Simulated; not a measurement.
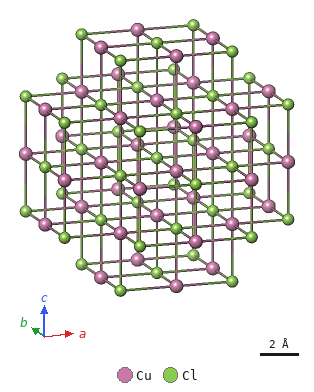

Starting structure of crystalline CuCl (a generated structure, set up in Fm-3m). Style: ball-and-stick. Shown: the conventional cell (4 times the calculation's cell), slightly off an axis. Lengths and directions refer to the drawn axes.

Case: Tl → Cu on all its sites, cell and atoms relaxed.

Theory: DFT PBE, scalar-relativistic, plane waves, PAW.

Input file:
```yaml
crystal:
  lattice:
    - [0.0, 3.1496583832, 3.1496583832]
    - [3.1496583832, 0.0, 3.1496583832]
    - [3.1496583832, 3.1496583832, 0.0]
  atoms:
    - { symbol: Cu, position: [0.0, 0.0, 0.0] }
    - { symbol: Cl, position: [0.5, 0.5, 0.5] }
basis:
  ecutwfc: 420
kpoints:
  mp_grid: { grid: [12, 12, 12] }
hamiltonian:
  xc: pbe
scf:
  occupations: { method: gaussian, width: 0.1 }
output:
  forces: true
  stress: true
  eigenvalues: true
relax:
  adjacent_minimum: "off"
  f_tol: 0.01
  max_steps: 60
  cell: { stress_tol: 0.1 }
```

Run as
```bash
dft run input.yaml --threads 1 --pin off --max-ram 1331MiB --backend cpu --events-out ev --progress --plain --runs-dir out
```

### What does the optimiser find from here?

The energy falls by 628 meV per atom in 5 accepted moves (6 points after the start). All forces vanish by symmetry, so only the cell relaxes. The pressure goes from −7.63 to −0.05 GPa. At 1 point the geometry stayed and the basis and grid were re-selected for the new cell (energy shift of 2.2 meV per atom at most each time). The atoms keep their places relative to the cell (all moves are under 0.005 Å). Cell: a = b = c 6.299 → 5.140 Å (−18.4 %). Volume −45.7 %. Some distances before and after: Cu1–Cl2 3.150 → 2.570 Å. The space group stays Fm-3m (No. 225). The run took of the order of 40 core-seconds on a shared host.

History of the run:

```csv
step,"E − E(0), meV/atom","pressure, GPa","volume, Å³/atom",note
0,0.00,-7.63,31.246,
1,-218.96,-8.34,26.895,
2,-424.12,-8.07,22.968,
3,-581.27,-5.49,19.444,
4,-626.12,2.42,16.336,
5,-630.54,0.00,16.978,
6,-628.38,-0.05,16.978,"same geometry, new basis"
```

The end point in the same view:

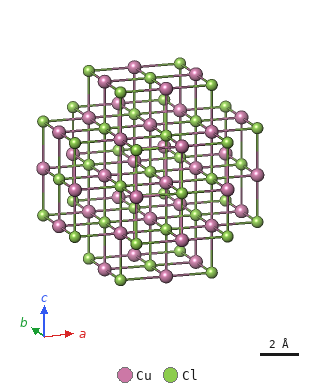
